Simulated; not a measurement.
## Run report: AlN, geometry relaxation

AlN (P1, 2 atoms in the cell), computed with DFT PBE, scalar-relativistic, plane waves, PAW, no spin polarisation.

The structure derives from a Materials Project entry. It belongs to a series of runs on one base structure; here: all atoms moved at random, sigma 0.1 A a component; relaxed back. Figures and captions count atoms from 1; the log counts them from 0 in places.

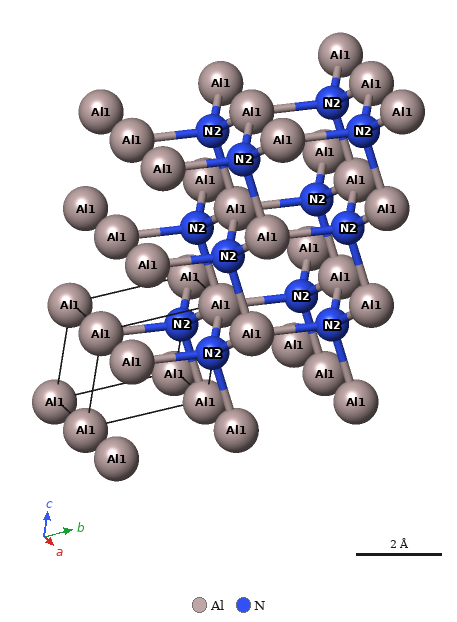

Figure 1. The structure as given in the input (ball-and-stick view of the cell of the calculation, repeated 2 × 2 × 3, seen slightly off an axis; atoms are numbered from 1 in the order of the input). An atom can appear more than once, as a periodic image.

## Results in brief

- outcome: converged
- space group (tolerance 0.01 Å): P1 (1) → F-43m (216)
- electrons treated: 8
- free energy: −924.2109 eV
- Fermi energy: 8.378 eV
- gap on the k-point mesh: 3.31 eV
- pressure: 0.02 GPa
- final volume: 21.34 Å³
- largest force (length of the vector) at the end: under 0.001 eV/Å
- final cell: a = 3.113 Å, b = 3.113 Å, c = 3.113 Å, α = 60.00°, β = 60.00°, γ = 60.00°
- hardware: 2 threads of Intel Xeon (Granite Rapids), 32 GiB of memory available, shared host
- wall time: 9.7 s (CPU time 19 s)
- peak memory: 0.41 GiB

## Input file
```yaml
crystal:
  lattice:
    - [0.0, 2.2015871043, 2.2015871043]
    - [2.2015871043, 0.0, 2.2015871043]
    - [2.2015871043, 2.2015871043, 0.0]
  atoms:
    - { symbol: Al, position: [0.0225839943, -0.0128854577, -0.015381314] }
    - { symbol: "N", position: [0.7274160057, 0.7628854577, 0.765381314] }
basis:
  ecutwfc: 420
kpoints:
  mp_grid: { grid: [8, 8, 8] }
hamiltonian:
  xc: pbe
scf:
  occupations: { method: gaussian, width: 0.05 }
output:
  forces: true
  stress: true
  eigenvalues: true
relax:
  adjacent_minimum: "off"
  f_tol: 0.01
  max_steps: 80
  cell: { stress_tol: 0.1 }
```

Run as:
```bash
dft run input.yaml --threads 2 --pin off --max-ram 5120MiB --backend cpu --events-out ev --progress --plain --runs-dir out
```

## What the program printed
```
Engine: dft, x86_64-unknown-linux-gnu
Pseudopotentials: kind: paw
Pseudopotential: Al, paw, valence charge 3, recommended cutoff 420 eV (normal), Al.paw
Pseudopotential: N, paw, valence charge 5, recommended cutoff 420 eV (normal), N.paw
Functional definition: PBE
  parameter kappa = 0.804
  parameter beta = 0.06672455060314922
  exchange = pbe_x(kappa = kappa, mu = beta*pi^2/3)
  correlation = pbe_c(beta = beta)
Crystal: 2 atoms, lattice volume = 21.342 Å³
Basis set: ecut = 420 eV, 411 PW (Γ), exchange–correlation on 48×48×48 points (8 copies of the dense FFT grid, shifted against one another)
Bands: 8, of which v1, the nominal top of the filled ones, is band 4 counted from 1 (3 counted from 0)
Symmetry: 1 space group operations
Space group: P1 (ITA 1), of the structure as read, at distance tolerance 2.8e-5 Å
k-points: 260 of 512 (time reversal used)
Non-local potential: Al, projectors of the file, l = 0: 2, l = 1: 2, l = 2: 1
Non-local potential: N, projectors of the file, l = 0: 2, l = 1: 2, l = 2: 1
PAW form: soft (Blöchl's): semilocal exchange-correlation on the pseudo side does not see the compensation charge
PAW one-centre angular grid: Al, 110 points (default); XC on 64 Gauss nodes
PAW one-centre angular grid: N, 110 points (default); XC on 64 Gauss nodes
Initial density: superposition of atomic densities (neutral atoms: chi_scale 0, normalization atom), corrected by the library's trained network
Initial wavefunctions: pseudopotential atomic-orbital guess
Functional: x = pbe(κ = 0.804, μ = 0.2195149727645171), c = pbe(β = 0.06672455060314922)
SCF iter   1: F=—  HF=-924.075345 eV  |F-HF|=—  |Δ(HF+E_count)|=         —  Δρ=8.42e-4  dr2=5.89e-5  ethr=1.77e-3  ⟨swp⟩=4.7  Hψ=15308  notcnv=0
preconditioner: auto → none  [insulator: Δε(μ)=2.996 eV  Ē_g=15.143 eV  σ=0.050 eV  W_gap=1.00  n_scr=0 (ndim 8)  ℏωp=22.7 eV  f_vac=0.000  D(μ)=0.00/eV (n_scr^D=0)  ε∞_Penn≈3.3]
SCF iter   2: F=—  HF=-924.075518 eV  |F-HF|=—  |Δ(HF+E_count)|=   1.73e-4  Δρ=3.87e-4  dr2=1.29e-5  ethr=7.36e-7  ⟨swp⟩=2.4  Hψ=5057  notcnv=0
SCF iter   3: F=—  HF=-924.075563 eV  |F-HF|=—  |Δ(HF+E_count)|=   4.49e-5  Δρ=2.01e-4  dr2=6.10e-6  ethr=1.61e-7  ⟨swp⟩=2.0  Hψ=3035  notcnv=0
iter 4 did not close the SCF: its close was put off for the readings that it lacked (scf_convergence_deferred on its scf_iter line)
SCF iter   4: F=-924.075564 eV  HF=-924.075564 eV  |F-HF|=1.76e-7  |Δ(HF+E_count)|=   1.07e-6  Δρ=2.90e-5  dr2=6.85e-8  ethr=7.62e-8  ⟨swp⟩=2.6  Hψ=3041  notcnv=0
iter 5 did not close the SCF: its close was put off for the readings that it lacked (scf_convergence_deferred on its scf_iter line)
SCF iter   5: F=-924.075564 eV  HF=-924.075564 eV  |F-HF|=7.61e-9  |Δ(HF+E_count)|=   1.84e-7  Δρ=5.82e-6  dr2=2.67e-9  ethr=8.57e-10  ⟨swp⟩=2.2  Hψ=3034  notcnv=0
SCF iter   6: F=-924.075564 eV  HF=-924.075564 eV  |F-HF|=2.82e-10  |Δ(HF+E_count)|=   7.95e-9  Δρ=1.19e-6  dr2=1.04e-10  ethr=3.34e-11  ⟨swp⟩=1.6  Hψ=6312  notcnv=0
SCF 1 converged in 6 iterations: F = -924.075564 eV  dr2 = 1.04e-10
  greatest PAW one-centre occupation: 0.788 electrons in one spin orbital (limit 2), on the N atom at site 1 (counted from 0), in its partial waves of l = 0
relax step   1: F+E_penalty+E_count = -924.07556400 eV  Δ(F+E_penalty+E_count) = +0.000e0 eV  max|allowed force component| = 1.775e0 eV/Å  Δτ_max = 0.0000 Å  P = +2.266 GPa  Ω = 21.342 Å³  (6 SCF iters, dr2 threshold 1.00e-7 eV, accepted)
Crystal: 2 atoms, lattice volume = 21.388 Å³
Initial density: handed on by an earlier stage of this run
Initial wavefunctions: those handed on with the density
iter 1 solved again at ethr=4.96e-5 eV; its pass at ethr=3.10e-3 eV (dr2=3.96e-3 eV) is discarded
SCF iter   1: F=—  HF=-924.144103 eV  |F-HF|=—  |Δ(HF+E_count)|=         —  Δρ=4.14e-3  dr2=3.95e-3  ethr=4.96e-5  ⟨swp⟩=1.0  Hψ=18498  notcnv=0
preconditioner: auto → none  [insulator: Δε(μ)=3.149 eV  Ē_g=15.137 eV  σ=0.050 eV  W_gap=1.00  n_scr=0 (ndim 8)  ℏωp=22.7 eV  f_vac=0.000  D(μ)=0.00/eV (n_scr^D=0)  ε∞_Penn≈3.3]
SCF iter   2: F=—  HF=-924.142795 eV  |F-HF|=—  |Δ(HF+E_count)|=   1.31e-3  Δρ=1.39e-3  dr2=3.56e-4  ethr=4.94e-5  ⟨swp⟩=2.0  Hψ=2876  notcnv=0
SCF iter   3: F=—  HF=-924.142766 eV  |F-HF|=—  |Δ(HF+E_count)|=   2.89e-5  Δρ=5.02e-4  dr2=3.91e-5  ethr=4.45e-6  ⟨swp⟩=2.3  Hψ=3026  notcnv=0
SCF iter   4: F=—  HF=-924.142798 eV  |F-HF|=—  |Δ(HF+E_count)|=   3.13e-5  Δρ=2.08e-4  dr2=6.48e-6  ethr=4.89e-7  ⟨swp⟩=2.7  Hψ=3055  notcnv=0
SCF iter   5: F=—  HF=-924.142797 eV  |F-HF|=—  |Δ(HF+E_count)|=   3.57e-7  Δρ=4.57e-5  dr2=2.93e-7  ethr=8.10e-8  ⟨swp⟩=2.0  Hψ=2998  notcnv=0
SCF iter   6: F=-924.142797 eV  HF=-924.142797 eV  |F-HF|=3.27e-10  |Δ(HF+E_count)|=   4.24e-8  Δρ=5.19e-6  dr2=3.63e-9  ethr=2.50e-9  ⟨swp⟩=4.9  Hψ=9966  notcnv=0
SCF 2 converged in 6 iterations: F = -924.142797 eV  dr2 = 3.63e-9
relax step   2: F+E_penalty+E_count = -924.14279729 eV  Δ(F+E_penalty+E_count) = -6.723e-2 eV  max|allowed force component| = 1.212e0 eV/Å  Δτ_max = 0.0253 Å  P = +0.994 GPa  Ω = 21.388 Å³  energy of the carried Pulay correction = -1.395e-4 eV  (6 SCF iters, dr2 threshold 2.00e-7 eV, accepted)
Crystal: 2 atoms, lattice volume = 21.113 Å³
iter 1 solved again at ethr=3.82e-4 eV; its pass at ethr=3.10e-3 eV (dr2=3.06e-2 eV) is discarded
SCF iter   1: F=—  HF=-924.215840 eV  |F-HF|=—  |Δ(HF+E_count)|=         —  Δρ=1.27e-2  dr2=3.11e-2  ethr=3.82e-4  ⟨swp⟩=1.0  Hψ=19774  notcnv=0
preconditioner: auto → none  [insulator: Δε(μ)=3.328 eV  Ē_g=15.292 eV  σ=0.050 eV  W_gap=1.00  n_scr=0 (ndim 8)  ℏωp=22.9 eV  f_vac=0.000  D(μ)=0.00/eV (n_scr^D=0)  ε∞_Penn≈3.2]
SCF iter   2: F=—  HF=-924.203302 eV  |F-HF|=—  |Δ(HF+E_count)|=   1.25e-2  Δρ=4.17e-3  dr2=2.61e-3  ethr=3.82e-4  ⟨swp⟩=3.0  Hψ=3914  notcnv=0
SCF iter   3: F=—  HF=-924.202502 eV  |F-HF|=—  |Δ(HF+E_count)|=   8.00e-4  Δρ=1.56e-3  dr2=4.17e-4  ethr=3.26e-5  ⟨swp⟩=2.6  Hψ=3070  notcnv=0
SCF iter   4: F=—  HF=-924.202395 eV  |F-HF|=—  |Δ(HF+E_count)|=   1.07e-4  Δρ=4.62e-4  dr2=1.99e-5  ethr=5.21e-6  ⟨swp⟩=2.6  Hψ=3011  notcnv=0
SCF iter   5: F=—  HF=-924.202443 eV  |F-HF|=—  |Δ(HF+E_count)|=   4.75e-5  Δρ=6.29e-5  dr2=3.73e-7  ethr=2.49e-7  ⟨swp⟩=2.0  Hψ=3089  notcnv=0
SCF iter   6: F=-924.202443 eV  HF=-924.202443 eV  |F-HF|=1.99e-9  |Δ(HF+E_count)|=   1.98e-7  Δρ=4.46e-6  dr2=1.86e-9  ethr=2.50e-9  ⟨swp⟩=5.0  Hψ=10413  notcnv=0
SCF 3 converged in 6 iterations: F = -924.202443 eV  dr2 = 1.86e-9
relax step   3: F+E_penalty+E_count = -924.20244282 eV  Δ(F+E_penalty+E_count) = -5.965e-2 eV  max|allowed force component| = 1.325e-1 eV/Å  Δτ_max = 0.0391 Å  P = +2.235 GPa  Ω = 21.113 Å³  energy of the carried Pulay correction = +7.005e-4 eV  (6 SCF iters, dr2 threshold 2.00e-7 eV, accepted)
Crystal: 2 atoms, lattice volume = 21.347 Å³
iter 1 solved again at ethr=3.59e-5 eV; its pass at ethr=3.10e-3 eV (dr2=2.87e-3 eV) is discarded
SCF iter   1: F=—  HF=-924.211804 eV  |F-HF|=—  |Δ(HF+E_count)|=         —  Δρ=3.76e-3  dr2=2.75e-3  ethr=3.59e-5  ⟨swp⟩=1.3  Hψ=18393  notcnv=0
preconditioner: auto → none  [insulator: Δε(μ)=3.258 eV  Ē_g=15.153 eV  σ=0.050 eV  W_gap=1.00  n_scr=0 (ndim 8)  ℏωp=22.7 eV  f_vac=0.000  D(μ)=0.00/eV (n_scr^D=0)  ε∞_Penn≈3.3]
SCF iter   2: F=—  HF=-924.210976 eV  |F-HF|=—  |Δ(HF+E_count)|=   8.28e-4  Δρ=1.61e-3  dr2=3.69e-4  ethr=3.44e-5  ⟨swp⟩=2.6  Hψ=3165  notcnv=0
SCF iter   3: F=—  HF=-924.210870 eV  |F-HF|=—  |Δ(HF+E_count)|=   1.07e-4  Δρ=5.77e-4  dr2=5.40e-5  ethr=4.62e-6  ⟨swp⟩=2.7  Hψ=3057  notcnv=0
SCF iter   4: F=—  HF=-924.210910 eV  |F-HF|=—  |Δ(HF+E_count)|=   4.08e-5  Δρ=1.27e-4  dr2=1.92e-6  ethr=6.75e-7  ⟨swp⟩=2.0  Hψ=3122  notcnv=0
SCF iter   5: F=-924.210911 eV  HF=-924.210911 eV  |F-HF|=3.78e-8  |Δ(HF+E_count)|=   2.74e-7  Δρ=2.00e-5  dr2=3.53e-8  ethr=2.50e-9  ⟨swp⟩=5.0  Hψ=10785  notcnv=0
SCF 4 converged in 5 iterations: F = -924.210911 eV  dr2 = 3.53e-8
  greatest PAW one-centre occupation: 0.787 electrons in one spin orbital (limit 2), on the N atom at site 1 (counted from 0), in its partial waves of l = 0
relax step   4: F+E_penalty+E_count = -924.21091064 eV  Δ(F+E_penalty+E_count) = -8.468e-3 eV  max|allowed force component| = 2.386e-3 eV/Å  Δτ_max = 0.0043 Å  P = -0.052 GPa  Ω = 21.347 Å³  energy of the carried Pulay correction = -1.533e-5 eV  (5 SCF iters, dr2 threshold 2.00e-7 eV, accepted)
Crystal: 2 atoms, lattice volume = 21.341 Å³
iter 1 solved again at ethr=1.45e-8 eV; its pass at ethr=3.10e-3 eV (dr2=1.16e-6 eV) is discarded
SCF iter   1: F=—  HF=-924.210879 eV  |F-HF|=—  |Δ(HF+E_count)|=         —  Δρ=8.15e-5  dr2=1.25e-6  ethr=1.45e-8  ⟨swp⟩=2.4  Hψ=17443  notcnv=0
preconditioner: auto → none  [insulator: Δε(μ)=3.313 eV  Ē_g=15.172 eV  σ=0.050 eV  W_gap=1.00  n_scr=0 (ndim 8)  ℏωp=22.7 eV  f_vac=0.000  D(μ)=0.00/eV (n_scr^D=0)  ε∞_Penn≈3.2]
SCF iter   2: F=—  HF=-924.210932 eV  |F-HF|=—  |Δ(HF+E_count)|=   5.29e-5  Δρ=3.55e-5  dr2=1.80e-7  ethr=1.45e-8  ⟨swp⟩=2.1  Hψ=3020  notcnv=0
SCF iter   3: F=-924.210932 eV  HF=-924.210932 eV  |F-HF|=1.96e-9  |Δ(HF+E_count)|=   3.58e-8  Δρ=1.38e-5  dr2=2.13e-8  ethr=4.24e-10  ⟨swp⟩=4.1  Hψ=6410  notcnv=0
SCF 5 converged in 3 iterations: F = -924.210932 eV  dr2 = 2.13e-8
relax step   5: F+E_penalty+E_count = -924.21093165 eV  Δ(F+E_penalty+E_count) = -2.101e-5 eV  max|allowed force component| = 4.019e-5 eV/Å  Δτ_max = 0.0001 Å  P = +0.004 GPa  Ω = 21.341 Å³  energy of the carried Pulay correction = +3.122e-6 eV  (3 SCF iters, dr2 threshold 3.39e-8 eV, accepted)
Initial wavefunctions: pseudopotential atomic-orbital guess (no wavefunctions were taken with the density)
iter 1 solved again at ethr=6.77e-8 eV; its pass at ethr=3.10e-3 eV (dr2=5.42e-6 eV) is discarded
SCF iter   1: F=—  HF=-924.210878 eV  |F-HF|=—  |Δ(HF+E_count)|=         —  Δρ=1.36e-5  dr2=2.05e-8  ethr=6.77e-8  ⟨swp⟩=3.1  Hψ=21099  notcnv=0
preconditioner: auto → none  [insulator: Δε(μ)=3.312 eV  Ē_g=15.172 eV  σ=0.050 eV  W_gap=1.00  n_scr=0 (ndim 8)  ℏωp=22.7 eV  f_vac=0.000  D(μ)=0.00/eV (n_scr^D=0)  ε∞_Penn≈3.2]
SCF iter   2: F=—  HF=-924.210932 eV  |F-HF|=—  |Δ(HF+E_count)|=   5.33e-5  Δρ=7.33e-6  dr2=4.73e-9  ethr=2.56e-10  ⟨swp⟩=2.0  Hψ=3120  notcnv=0
SCF iter   3: F=—  HF=-924.210932 eV  |F-HF|=—  |Δ(HF+E_count)|=   2.80e-9  Δρ=3.11e-6  dr2=1.82e-9  ethr=5.91e-11  ⟨swp⟩=2.2  Hψ=2948  notcnv=0
SCF iter   4: F=-924.210932 eV  HF=-924.210932 eV  |F-HF|=2.27e-13  |Δ(HF+E_count)|=  3.09e-10  Δρ=4.84e-7  dr2=3.23e-11  ethr=1.00e-12  ⟨swp⟩=2.7  Hψ=7484  notcnv=0
SCF 6 converged in 4 iterations: F = -924.210932 eV  dr2 = 3.23e-11
relax step   6: F+E_penalty+E_count = -924.21093166 eV  Δ(F+E_penalty+E_count) = -3.246e-9 eV  max|allowed force component| = 1.826e-5 eV/Å  Δτ_max = 0.0000 Å  P = +0.015 GPa  Ω = 21.341 Å³  stress off target by 1.56e-2 GPa  SCF on the basis re-selected at this cell (its energy is not comparable with the rows above)  (4 SCF iters)
```

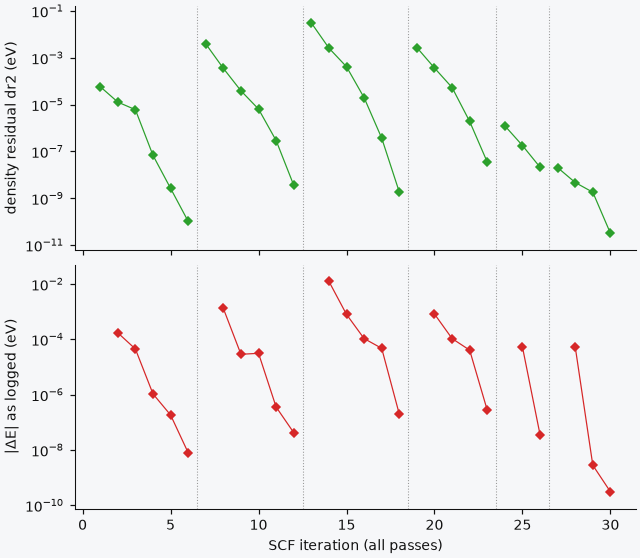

Figure 2. Convergence of the self-consistent field: density residual dr2 and size of the energy change against the SCF iteration. The dotted lines part the SCF passes of the relaxation: geometry steps, rejected trials and re-solves on a re-selected basis. The 6 passes take 3 to 6 iterations each, 30 in all.

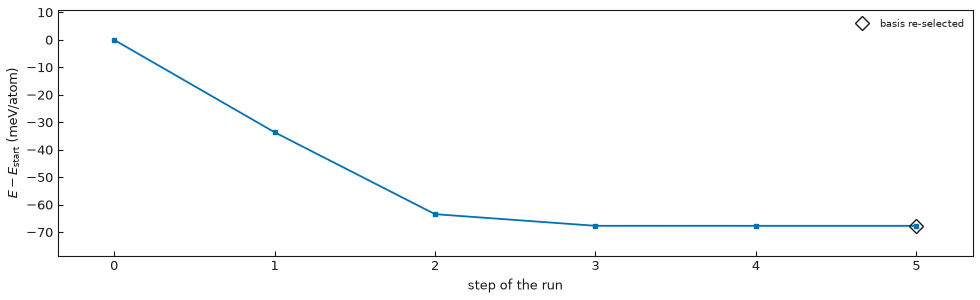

Figure 3. Progress of the relaxation, step by step (the first geometry is step 0 here and step 1 in the log).

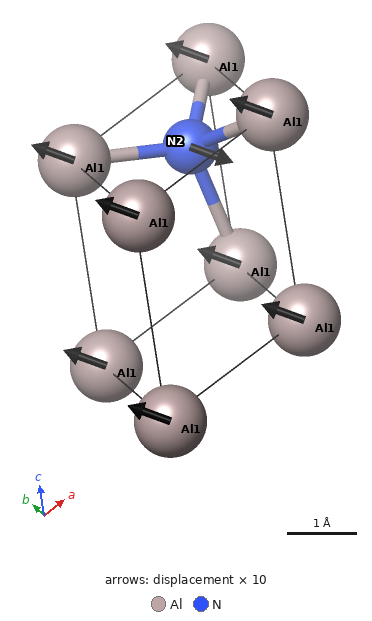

Figure 4. The starting structure with the displacements as black arrows, magnified 10 times (ball-and-stick view of the cell of the calculation, seen slightly off an axis). The largest moves, 0.068 Å, are those of Al1 and N2. Largest moves by element: Al 0.068 Å, N 0.068 Å. The cell doesn't change. Among the contacts that change: Al1–N2 1.793 → 1.907 Å. Among the angles that change: N2–Al1–N2 115.8° → 109.5°, Al1–N2–Al1 115.8° → 109.5°, Al1–N2–Al1 103.5° → 109.5°. The space group (tolerance 0.01 Å) goes from P1 (No. 1) to F-43m (No. 216). Over 4 geometry steps the energy falls by 67.7 meV per atom. The largest force component goes from 1.8 to under 0.0001 eV/Å. Pressure: 2.27 GPa at the start and 0.02 GPa at the end. A last SCF at the same geometry on a re-selected plane-wave basis shifts the energy by next to nothing (0.0 meV per atom). (Atoms are counted from 1 in the order of the input.)

```
basis re-selected at this cell: Δ(F+E_penalty+E_count) = -3.246e-9 eV, ΔP = +0.011 GPa vs the last step (what re-selecting the basis moved, of the pressure what is left beyond the Pulay correction that the steps carried, after the strain that the cell walked since its last selection, with what the two solves' SCF thresholds leave and, on support functions, any second-order correction that the steps lacked; it is no measure of the basis error at this ecutwfc). This SCF's stress stands 1.56e-2 GPa from its target on what of the cell is left free (relax.cell.stress_tol is 1.00e-1 GPa) and its largest allowed force component is 1.83e-5 eV/Å (relax.f_tol is 1.00e-2 eV/Å): within both
SCF converged after 4 iterations
Free energy (F): -924.210932 eV
Harris-Foulkes:  -924.210932 eV  (|F-HF|=2.27e-13)
Internal energy: -924.210932 eV  (E = F + TS)
E sigma→0 (E₀):  -924.210932 eV
Fermi energy:    8.378383 eV
--- Per-component energies (eV) ---
  E_band       = 13.743531
  E_kinetic    = 158.451963
  E_local      = -224.995733  (includes V_loc(G=0)·N_el)
  E_nonlocal   = 55.302327
  E_hartree    = 77.847056
  E_xc         = -101.544349
  E_vxc        = -107.580616  (∫ρ·V_xc dr)
  E_paw        = -595.034265  (= ΣΔE_a)
  E_vpaw       = -23.128687  (= ΣTr[D̂ρ^β])
  E_aug_tail   = 0.000097  (compensation charges beyond the density's cutoff)
  E_ewald      = -294.238028
  E_smearing   = -0.000000  (= −TS)
  E_closure    = -0.000000  (closes the sum)
  Σ components = -924.210932   (vs F -924.210932, Δ=0.00e0)
--- Forces (eV/Å), atoms counted from 1 ---
  atom   1  Al     0.00001578    -0.00001850    -0.00001669
  atom   2  N     -0.00001650     0.00001803     0.00001645
  max |Σ_I F_I| component: 7.17e-7 eV/Å
--- Stress (GPa, compression-positive) ---
        0.015016       0.000063       0.000130
        0.000063       0.015305       0.000283
        0.000130       0.000283       0.015256
  P = ⅓ Tr σ = 0.0152 GPa (0.152 kbar)
--- Band table (eV; the first three rows and the last of 260) ---
  k-point 0: bands = ["-8.1085", "6.7223", "6.7224", "6.7224", "10.6984", "19.0675", "19.0675", "19.0675"]
  k-point 1: bands = ["-7.8882", "5.5464", "6.6445", "6.6446", "11.6499", "18.4942", "19.2349", "19.2349"]
  k-point 2: bands = ["-7.2849", "3.5024", "6.4697", "6.4697", "12.9712", "17.4869", "18.8575", "18.8575"]
  k-point 259: bands = ["-6.1350", "0.9785", "6.2474", "6.2474", "13.8880", "16.4198", "17.7198", "17.7198"]
--- Relaxed structure (5 steps of the walk, 5 accepted, 1 SCFs on fresh bases) ---
  F+E_penalty+E_count = -924.21093166 eV   max|allowed force component| = 1.826e-5 eV/Å   (the final SCF, on the basis selected at the relaxed cell)
  cell:  # Å, volume = 21.3411 Å³
    - [-2.181992405200386e-6, 2.201548809171763, 2.2015496713969434]
    - [2.201553393348841, -1.9458071056004162e-6, 2.201549435211644]
    - [2.2015538290256322, 2.201549008663255, -2.381483896601019e-6]
  atoms:
    - { symbol: Al, position: [5.050182037852839e-7, -1.1252364642530519e-7, -2.5671979438013148e-8] }
    - { symbol: N, position: [0.7499994949817961, 0.7500001125236466, 0.7500000256719791] }
```

## Trajectory as extended XYZ (Å, eV, eV/Å), 6 frames, from step=1 to step=6
```
2
Lattice="0.0000 2.2016 2.2016 2.2016 0.0000 2.2016 2.2016 2.2016 0.0000" Properties=species:S:1:pos:R:3:forces:R:3 step=1 energy=-924.07556 pressure_GPa=2.27
Al   -0.0622    0.0159    0.0214    1.7749  -0.7725  -0.8528
N     3.3646    3.2865    3.2810   -1.7749   0.7725   0.8528
2
Lattice="0.0100 2.1935 2.1924 2.1934 -0.0115 2.2139 2.1950 2.2167 -0.0131" Properties=species:S:1:pos:R:3:forces:R:3 step=2 energy=-924.14280 pressure_GPa=0.99
Al   -0.0386    0.0101    0.0133    1.2119  -0.4835  -0.5457
N     3.3374    3.2890    3.2816   -1.2119   0.4835   0.5457
2
Lattice="-0.0125 2.2174 2.2180 2.1899 0.0175 2.1881 2.1881 2.1856 0.0193" Properties=species:S:1:pos:R:3:forces:R:3 step=3 energy=-924.20244 pressure_GPa=2.24
Al   -0.0021    0.0033    0.0021   -0.1325  -0.0567  -0.0036
N     3.2762    3.3120    3.3169    0.1325   0.0567   0.0036
2
Lattice="-0.0000 2.2021 2.2022 2.2018 0.0003 2.2018 2.2017 2.2017 0.0004" Properties=species:S:1:pos:R:3:forces:R:3 step=4 energy=-924.21091 pressure_GPa=-0.05
Al   -0.0001    0.0001    0.0001   -0.0006  -0.0024  -0.0015
N     3.3027    3.3030    3.3032    0.0006   0.0024   0.0015
2
Lattice="-0.0000 2.2015 2.2016 2.2016 -0.0000 2.2015 2.2016 2.2015 -0.0000" Properties=species:S:1:pos:R:3:forces:R:3 step=5 energy=-924.21093 pressure_GPa=0.00
Al    0.0000    0.0000    0.0000    0.0000   0.0000   0.0000
N     3.3023    3.3023    3.3023    0.0000   0.0001   0.0000
2
Lattice="-0.0000 2.2015 2.2016 2.2016 -0.0000 2.2015 2.2016 2.2015 -0.0000" Properties=species:S:1:pos:R:3:forces:R:3 step=6 energy=-924.21093 pressure_GPa=0.02
Al    0.0000    0.0000    0.0000    0.0000   0.0000   0.0000
N     3.3023    3.3023    3.3023    0.0000   0.0000   0.0000
```
